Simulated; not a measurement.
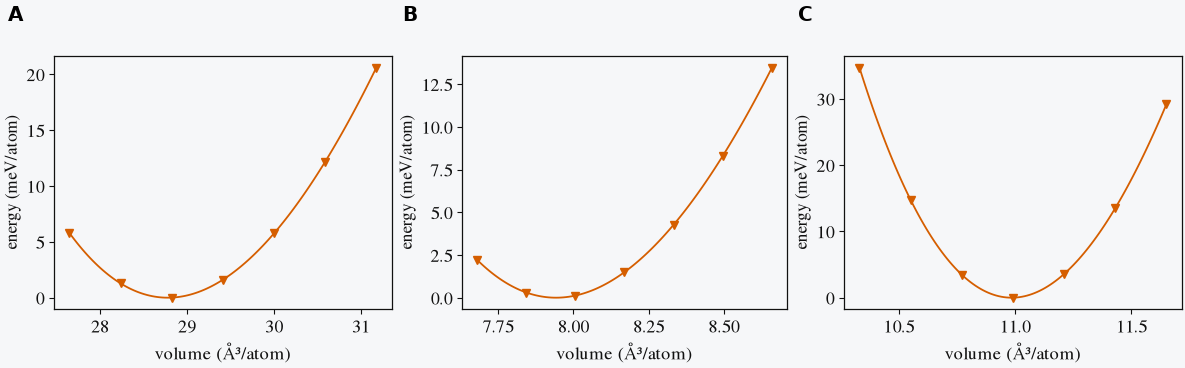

Each panel shows the energy against volume for one of these solids: CuCl₂, P4/mmm (No. 123); LiF, Fm-3m (No. 225); ZrO₂, Fm-3m (No. 225).

Method: plane-wave DFT, no spin polarisation; energies at scaled volumes of the given cell, shape and fractions fixed, counted from the fit's minimum, third-order Birch-Murnaghan fit. Level: r2SCAN.

Match the panels to the solids.

A is CuCl₂ (energy from 0.01 meV/atom to 20.60 meV/atom, V0 28.78 Å³/atom, B0 38.6 GPa); B is LiF (energy from 0.13 meV/atom to 13.47 meV/atom, V0 7.942 Å³/atom, B0 77.4 GPa); C is ZrO₂ (energy from 0.00 meV/atom to 34.71 meV/atom, V0 10.98 Å³/atom, B0 257 GPa).

For CuCl₂, limits of the calculation: the atomic fractions, and in a volume scan the shape, are frozen while scaling, which makes layered, chain and framework solids too stiff.

Time and hardware: 3 timed runs behind this (r2SCAN equation of state; inputs of 2 to 3 atoms) took 4.2 to 79 s of wall time each, on 1 to 2 threads of Intel Xeon 6975P-C (Granite Rapids) or Intel Xeon at 2.3 GHz. The hosts were shared with other jobs. The program was a development build.
